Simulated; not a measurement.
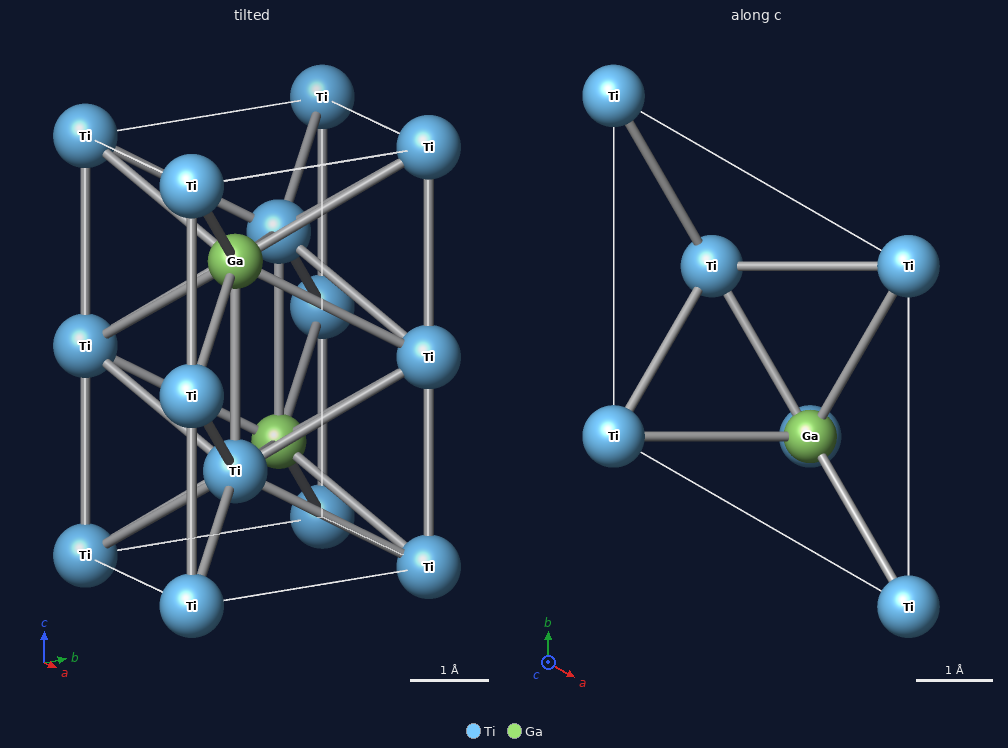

View slightly off an axis and along the c axis, drawn as a ball-and-stick model. The conventional unit cell is drawn as a box. Cell: a = 4.53 Å, b = 4.53 Å, c = 5.47 Å, α = 90.00°, β = 90.00°, γ = 120.00°.

The structure was taken from a structure as deposited in the Crystallography Open Database. Earlier steps of the study, as a rule a relaxation of our own, may have changed the cell and positions, so they can lie some per cent off the listed ones. A calculation with the program used it as input.

Explain the picture.

Answer. The structure is one of Ti₂Ga. It is primitive hexagonal, space group P6_3/mmc (No. 194). Among the common structure types it is Ni₂In type. There are 6 atoms in the cell: 4 Ti, 2 Ga. Ga bonds to eleven Ti at about 2.6 to 3.0 Å. Ti takes two kinds of site: 2d with six Ti and five Ga (about 3.0 Å to Ti, 2.6 to 2.7 Å to Ga); 2a with eight Ti and six Ga (about 2.7 to 3.0 Å to Ti, 3.0 Å to Ga). The bonds build a three-dimensional framework.

The calculation used DFT PBE, scalar-relativistic, plane waves, PAW, with plane waves up to 420 eV, a 12×12×8 sampling of the Brillouin zone, Gaussian smearing of 0.1 eV, no spin polarisation.

What is the electronic character?

Answer. No gap: in this calculation bands cross the Fermi level.

Predict the Bader charges.

Answer. Ti +0.67 to +0.81 e; Ga -1.48 e.

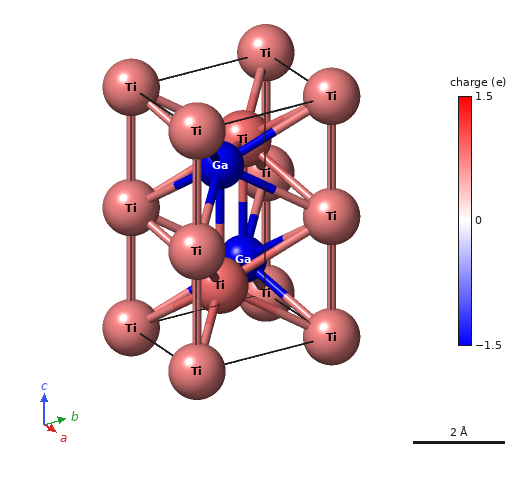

The atoms coloured by those charges. The run's cell of 6 atoms is drawn.

Does this geometry sit at a stationary point of the energy?

Answer. Yes. All forces vanish to within 0.01 eV/Å. The pressure is 0.0 GPa, close to zero.

Run time: the PBE single point behind this (6 atoms in its input) took 2.5 min on one thread of Intel Xeon Platinum 8259CL (Skylake/Cascade Lake), with a peak memory of 0.81 GiB. The command was `dft run input.yaml --threads 1 --pin off --max-ram 2560MiB --backend cpu --events-out ev --progress --plain --runs-dir out`. The host was shared with other jobs. The program was a development build.
